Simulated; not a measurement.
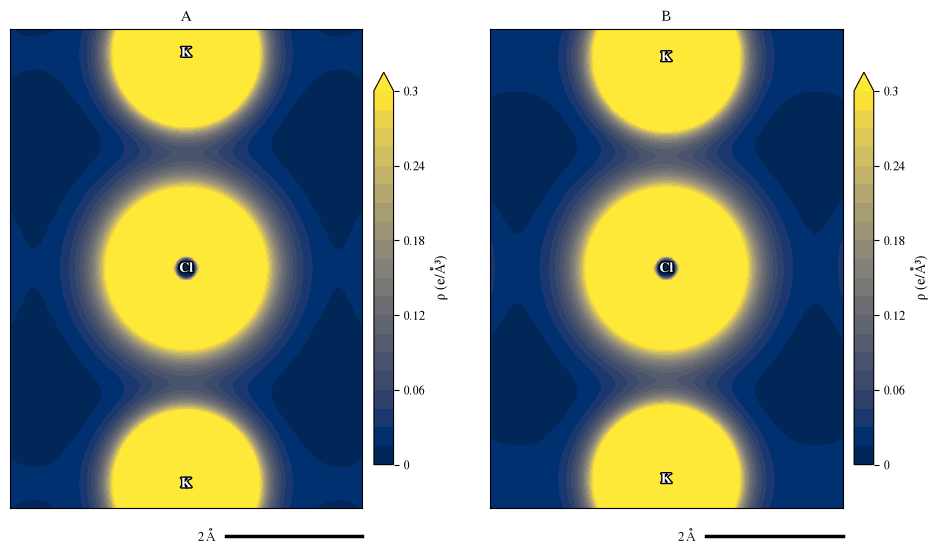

KCl. The valence pseudo-density of two cells that differ in size, on the (101̄) plane of each (indices in the axes of the calculation cell), at one length scale and on one colour scale; one has 29.3 and the other 31.2 Å³ an atom.

These are results of DFT r2SCAN, scalar-relativistic, plane waves, PAW, not measurements.

Core electrons are frozen (PAW), and the valence fields are smoothed inside the atomic spheres.

The larger cell:

```xyz
2
Lattice="0.0000 3.1465 3.1465 3.1465 0.0000 3.1465 3.1465 3.1465 0.0000" Properties=species:S:1:pos:R:3 pbc="T T T"
K     0.0000    0.0000    0.0000
Cl    3.1465    3.1465    3.1465
```

The smaller cell: a = 4.359 Å, b = 4.359 Å, c = 4.359 Å, α = 60.00°, β = 60.00°, γ = 60.00°.

**Which panel shows the smaller cell, and what does the compression change?**

Panel B is the smaller cell, by 6 % in volume. From the larger cell to the smaller, the shortest K–Cl contact goes from 3.15 to 3.08 Å, and the density at its midpoint from 0.09 to 0.1 e/Å³; the pressure goes from 0.0 to 1.4 GPa; the Kohn–Sham gap goes from 5.8 eV to 6.1 eV.

Wall times with 2 atoms in the input: r2SCAN single point, 3.2 s; r2SCAN cell relaxation, 6.9 s. They ran on one thread of Arm Neoverse V1. The times give a sense of scale, and aren't a controlled comparison. The hosts were shared, so the times are rough. The program was a development build.
